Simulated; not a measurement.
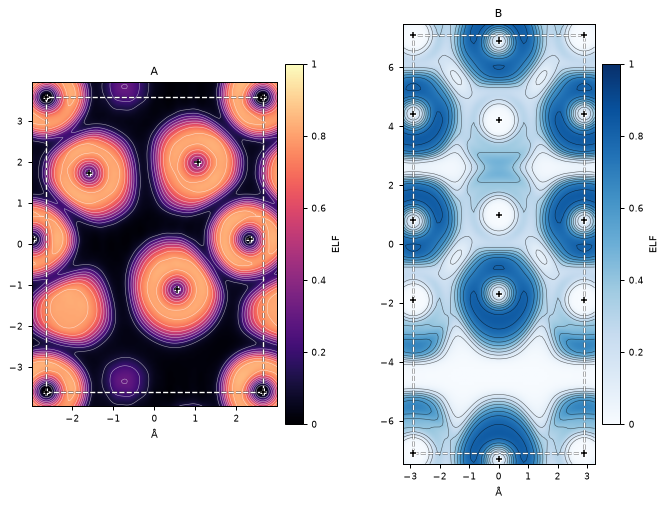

The ELF of 2 systems, each on a plane through atoms (crosses mark nuclei in the plane).

Theory: DFT r2SCAN, scalar-relativistic, plane waves, PAW.

System 1: ZrO2, the (011) plane of the conventional cell. Space group Pca2₁.

System 2: SnSe, the (100) plane of the conventional cell. Space group Pmmm; a cell that goes back to a database of computed crystals (as listed there, or changed since), not necessarily the ambient phase.

```xyz
8
Lattice="0.0000 0.0000 -3.0427 -5.8031 0.0000 0.0000 0.0000 14.2091 0.0000" Properties=species:S:1:pos:R:3 pbc="T T T"
Sn   -2.9016    4.5002    0.0000
Sn   -2.9016    9.7089    0.0000
Sn    0.0000   12.6046   -3.0418
Sn    0.0000    1.6045   -3.0418
Se   -2.9016    1.7990   -3.0425
Se   -2.9016   12.4101   -3.0425
Se    0.0000    9.9036   -3.0420
Se    0.0000    4.3055   -3.0420
```

Q: Which map belongs to which system?

A: Panel A is system 1, ZrO2: the plane holds Zr and O. Zr–O (2.13 Å): the ELF peaks at about 0.85 in the valence shell of O, 0.6 Å from its nucleus, and drops to about 0.20 between the two atoms: no localised pair shows between them. Panel B is system 2, SnSe: the plane holds Sn and Se. Sn–Se (2.70 Å): the ELF is about 0.60 at the midpoint.

Wall time of the runs: r2SCAN single point (8 atoms), 1.9 min on 2 threads of Intel Xeon Platinum 8488C (Sapphire Rapids); r2SCAN cell relaxation (12 atoms), 5.2 min on 2 threads of Arm Neoverse V2. This isn't a like-for-like benchmark. The hosts were shared, so the times are rough. The program was a development build.
